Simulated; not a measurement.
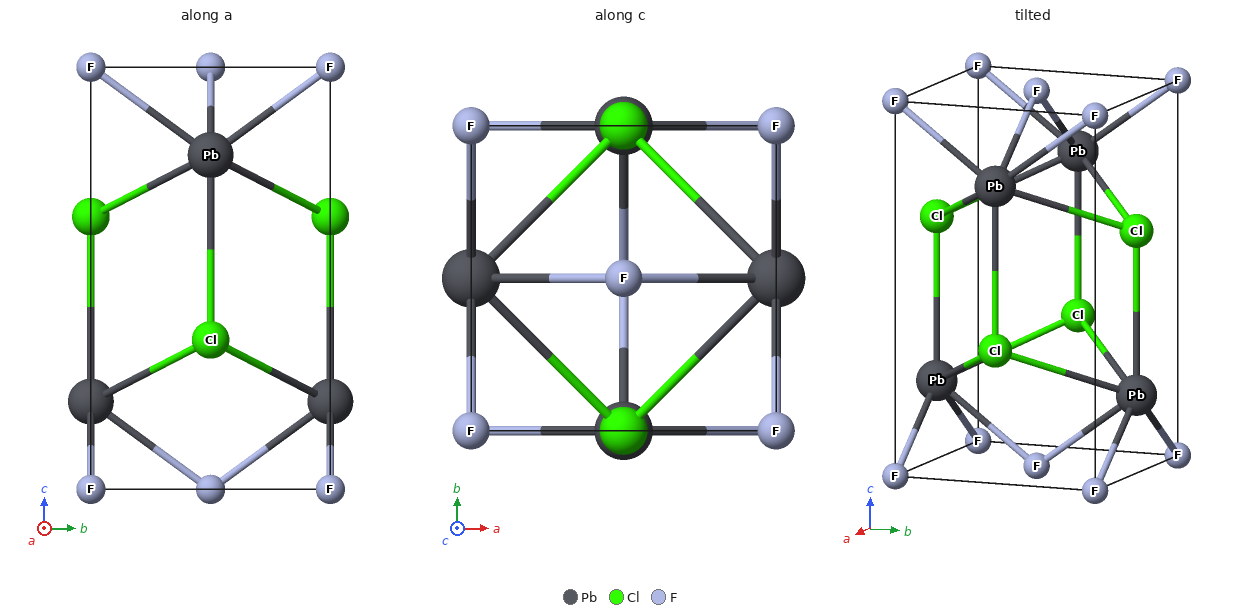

Drawn in the ball-and-stick manner and seen along the a axis, along the c axis and slightly off an axis. The parallelepiped is the conventional unit cell.

Work out the formula from the picture.

PbClF. The cell holds 2 Pb, 2 Cl, 2 F, counting shared atoms by their share.

Lattice type?

Primitive tetragonal.

Space group?

P4/nmm (No. 129), with Pb on 2c, Cl on 2c and F on 2a.

To which structure type does it belong?

PbFCl type.

The cell started as a structure as deposited in the Crystallography Open Database. Earlier steps of the study may have refined or changed the cell and positions. The program was used for an electronic-structure calculation on it.

Timing: a run of the calculation behind this (2 SCF iterations) took 19 s of wall time on one thread of Arm Neoverse V2. Shared host; development build.
